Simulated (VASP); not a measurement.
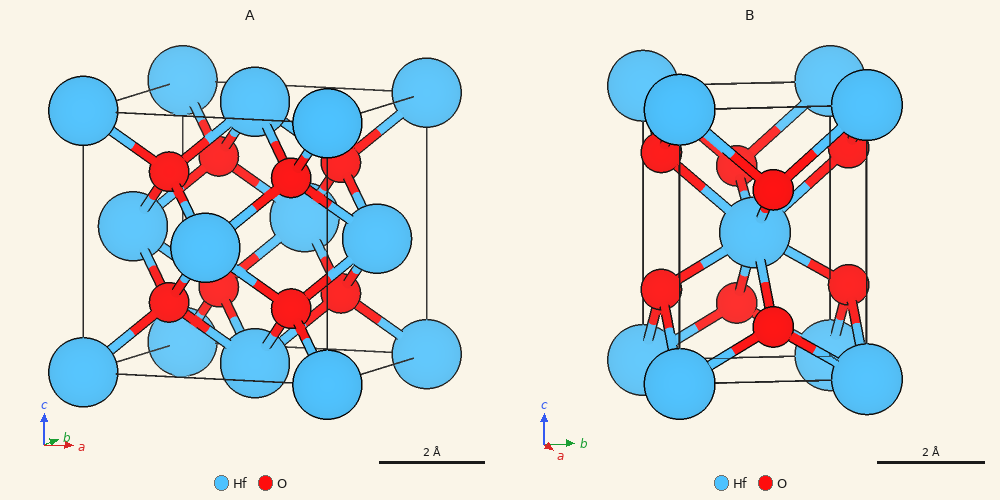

Two structures of HfO2, each relaxed (cell and atoms) at zero pressure; conventional cells in solid outline, small ones repeated, each panel with its own scale. Alike in all runs: VASP 6.6.1; functional PBE; dispersion D3(BJ); VASP's PAW PBE potentials, release 64 (Hf_pv, O); cutoff 600 eV; occupations gaussian, width 0.02 eV; no spin polarisation; no spin-orbit coupling.

Name the structure in each panel.

Answer. A: fluorite (CaF₂ type), Fm-3m; B: 6 atoms a cell on a primitive tetragonal lattice, P4₂/nmc.

Rank them by energy, lowest first.

Answer. B, then A (+26 meV/atom), static energies at zero smearing.

Collect the results in a table.

Answer.
| panel | space group | E − E(lowest) (meV/atom) | volume (Å³/atom) | gap (eV) |
| --- | --- | --- | --- | --- |
| B | P4₂/nmc | 0 | 11.0 | 4.69 |
| A | Fm-3m | 26 | 10.7 | 3.84 |

The starts are database entries or structure types tried for this composition, and the most stable form need not be among them. Approximate functionals can misorder forms that lie within a few tens of meV/atom, as they do the rutile and anatase forms of TiO₂. Gaps are the least found among the computed k-points, which can miss the band edges.

Caveat: spin-orbit coupling is left out, which shifts the gaps of compounds of heavy elements; semilocal functionals give gaps below the measured ones.

Of two timed runs behind this (PBE+D3(BJ) cell relaxation; inputs of 3 to 6 atoms), the shorter took 50 s of wall time and the longer 5.6 min, on 1 to 2 MPI ranks of Intel Xeon Platinum 8259CL (Skylake/Cascade Lake). Launch command of the longer: `mpirun -np 2 vasp_std > vasp.out`. The hosts were shared, so the times are rough.
